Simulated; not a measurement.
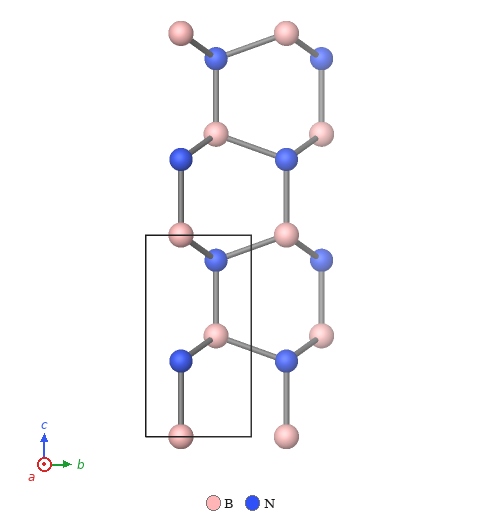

Projection along an edge of the hexagonal mesh, stacking direction c upwards. Every atom sits on one of the three columns of the mesh; call them A, B, C in the order in which they first turn up. The sequence starts with the first layer at or above the cell's origin.

BN. Coordinates: the input geometry of an electronic-structure calculation (not necessarily at equilibrium).

### Read off the stacking sequence over one period.

B(A) – N(A) – B(B) – N(B) (four layers in 4.23 Å).

### How are the N layers alone stacked?

N layers alone: AB, the hexagonal close-packed type.

### Which positions between or in the N layers do the other atoms fill?

B: two tetrahedral sites (per hexagonal cell).

### What short polytype symbol fits?

Polytype symbol 2H, the symbol of a tetrahedral polytype (number of double layers in the repeat and lattice).

The PBEsol single point behind this (16 atoms in its input) needed 2.8 s (wall time) on 4 threads (processor not recorded). The program was a development build.
